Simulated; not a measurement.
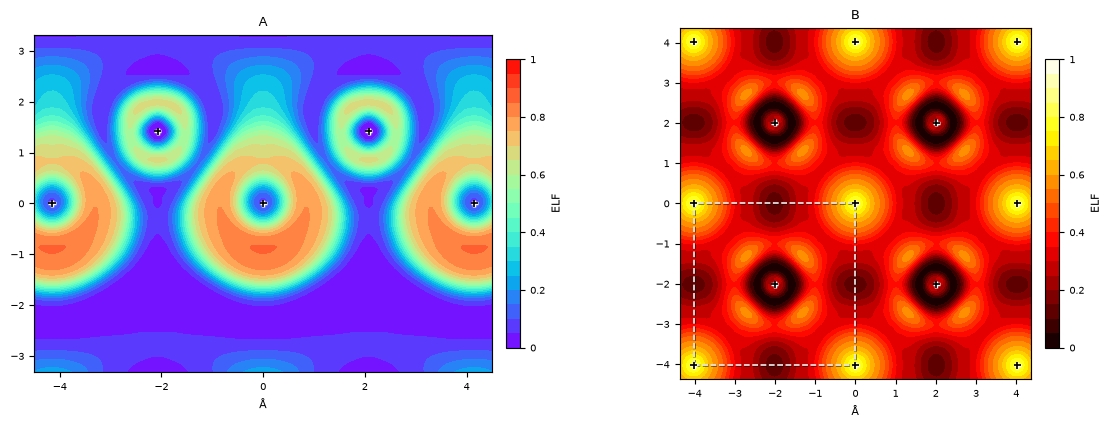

The electron localisation function of 2 systems, each on a plane through atoms (crosses mark nuclei in the plane).

Method: Kohn-Sham DFT of a periodic cell, LDA, built-in PAW.

System 1: Al₃Au, the (001) plane of the conventional cell. Space group I4/mmm; a cell that goes back to a database of computed crystals (as listed there, or changed since), not necessarily the ambient phase; computed pressure about −3 GPa in this cell.

```
CELL_PARAMETERS angstrom
4.02348 0.00000 0.00000
0.00000 4.02348 0.00000
0.00000 0.00000 8.05875
ATOMIC_POSITIONS crystal
Au 0.00000 0.00000 0.00000
Au 0.50000 0.50000 0.50000
Al 0.00000 0.00000 0.50000
Al 0.50000 0.50000 0.00000
Al 0.50000 0.00000 0.25000
Al 0.00000 0.50000 0.75000
Al 0.00000 0.50000 0.25000
Al 0.50000 0.00000 0.75000
```

System 2: TiSe, the (010) plane of the conventional cell. Space group P4/nmm; a cell that goes back to a database of computed crystals (as listed there, or changed since), not necessarily the ambient phase; not relaxed (largest force 0.4 eV/Å); computed pressure about −4 GPa in this cell.

```
Se Ti
1.0
     4.15031    0.00000    0.00000
     0.00000    4.15031    0.00000
     0.00000    0.00000    5.94426
Se Ti
2 2
Direct
  0.00000 0.50000 0.76056
  0.50000 0.00000 0.23944
  0.00000 0.00000 0.00000
  0.50000 0.50000 0.00000
```

Question: Match each panel to its system.

Answer: Panel A is system 2, TiSe: the plane holds Se and Ti. Ti–Se (2.52 Å): the ELF is about 0.45 at the midpoint. Panel B is system 1, Al₃Au: the plane holds Au and Al. Al–Au (2.85 Å): the ELF is about 0.40 at the midpoint.

Time and hardware: of two timed runs behind this (LDA single point; inputs of 4 atoms), the shorter needed 6.6 s of wall time and the longer 8.2 s, on 2 threads of Intel Xeon at 2.5 GHz (Skylake/Cascade Lake). Launch command: `dft run input.yaml --threads 2 --pin off --max-ram 5632MiB --backend cpu --events-out ev --progress --plain --runs-dir out`. The hosts were shared, so the times are rough. The program was a development build.
